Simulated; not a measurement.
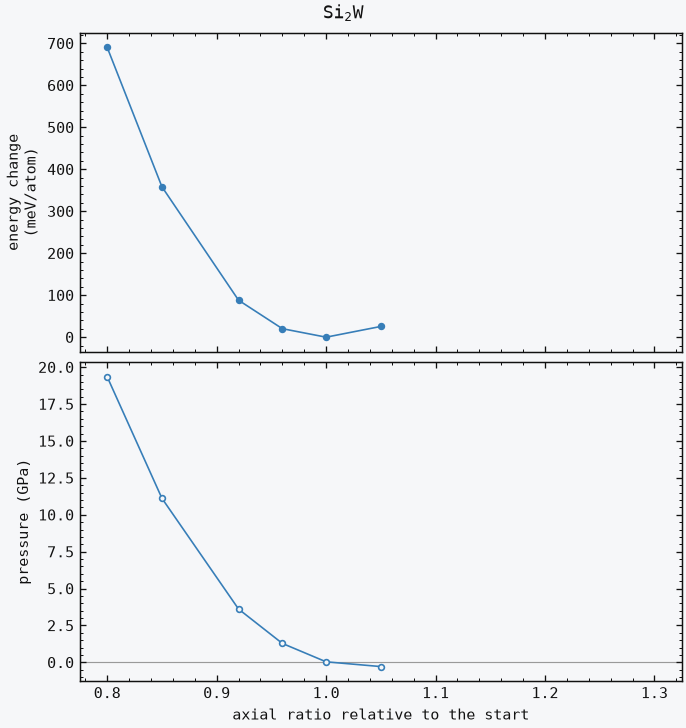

The figure shows the energy change and pressure against relative axial ratio for Si₂W, space group I4/mmm (No. 139).

The given structure:
```xyz
3
Lattice="-1.6145 1.6145 3.9334 1.6145 -1.6145 3.9334 1.6145 1.6145 -3.9334" Properties=species:S:1:pos:R:3 pbc="T T T"
Si    0.0000    0.0000    2.6320
Si    0.0000    0.0000    5.2348
W     0.0000    0.0000    0.0000
```

Computed with an electronic-structure code: deformation of a crystal at fixed volume, lengths along the axis scaled against those across it, fractional coordinates fixed, by plane-wave density functional theory with PAW datasets, free energies less that of the undisturbed cell, pressure positive in compression; scalar-relativistic. Level: PBE, no spin polarisation.

- wave cutoff: 420 eV
- k mesh: 22×22×22
- occupations: Gaussian
- smearing width: 0.15 eV
- k shift: (0, 0, 0) (mesh steps)
- start: relaxed
- path: tetragonal
- axis direction: (0, 0, 1) (Cartesian unit vector)

The points at relative axial ratio 1.10, 1.20 and 1.30 are left out of the plot. What values does the calculation give there?

```
axial ratio relative to the start  energy change (meV/atom)  pressure (GPa)
                             1.10                        92             0.4
                             1.20                       295             3.3
                             1.30                       528             6.9
```

Keep in mind: the atomic fractions, and in a volume scan the shape, are frozen while scaling, which makes layered, chain and framework solids too stiff.

Run times: 9 of the runs behind this (PBE single point; inputs of 3 atoms) took 13 to 25 s of wall time each (median 22 s), on one thread of Intel Xeon 6975P-C (Granite Rapids). Launch command: `dft run input.yaml --threads 1 --pin off --max-ram 2560MiB --backend cpu --events-out ev --progress --plain --runs-dir out`. The hosts were shared, so the times are rough. The program was a development build.
